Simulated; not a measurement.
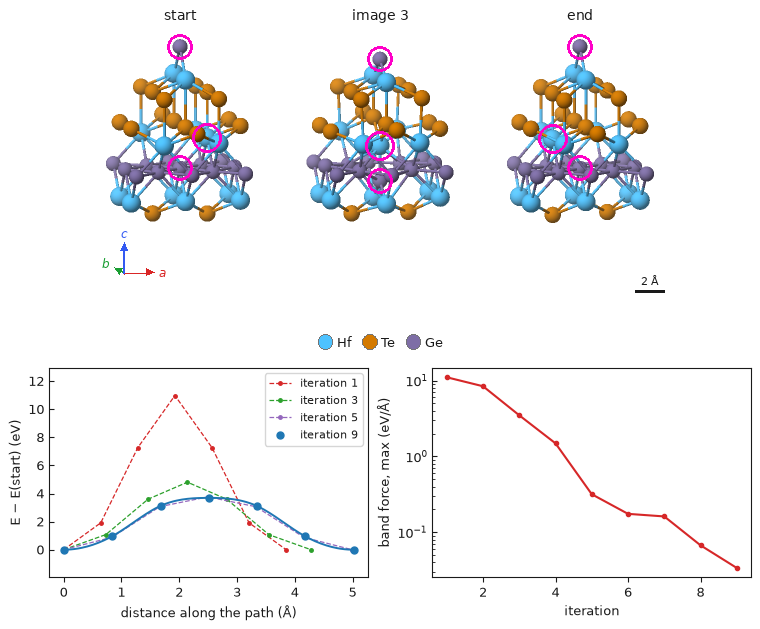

NEB run on a defect cell of composition Hf$_{7}$Ge$_{8}$Te$_{8}$ with a Hf vacancy (23 atoms in the cell). Images are numbered from 0 (start) to 6 (end). The plot follows the band through its iterations. Style: ball-and-stick. Shown: the atoms within 6.2 Å of the middle of the path, slightly off an axis. The atoms that move most are ringed. Bonds to atoms that aren't drawn are left out.

Computed with DFT, PAW plane waves, PBE. Set-up: plane-wave cutoff 420 eV; k-point mesh 2 × 2 × 2; cold smearing 0.15 eV; 5 movable images; climbing image; force threshold 0.05 eV/Å; iteration limit 40.

> Judge this run.

The run is converged, with reservations. The band converged in 9 iterations. The largest component of the band force went from 11 to 0.034 eV/Å. The climbing image converged on the top of the path. Its curvatures weren't checked. The first iteration put the highest image at 10.97 eV. The two ends have the same energy, and the highest point, image 3, lies 3.69 eV above the start.

Limits of the set-up: the k-point mesh is coarse for a cell with partly filled bands; the periodic images lie only 7.9 Å apart, so the values are limited by the cell's size.

Time and hardware: the run behind this (23 atoms in its input) needed 54 min of wall time on 4 threads of Arm Neoverse N1, with a peak memory of 5.9 GiB. Command: `dft run input.yaml --threads 4 --pin off --max-ram 8192MiB --backend cpu --events-out ev --progress --plain --runs-dir out`. The host was shared with other jobs. The program was a development build.
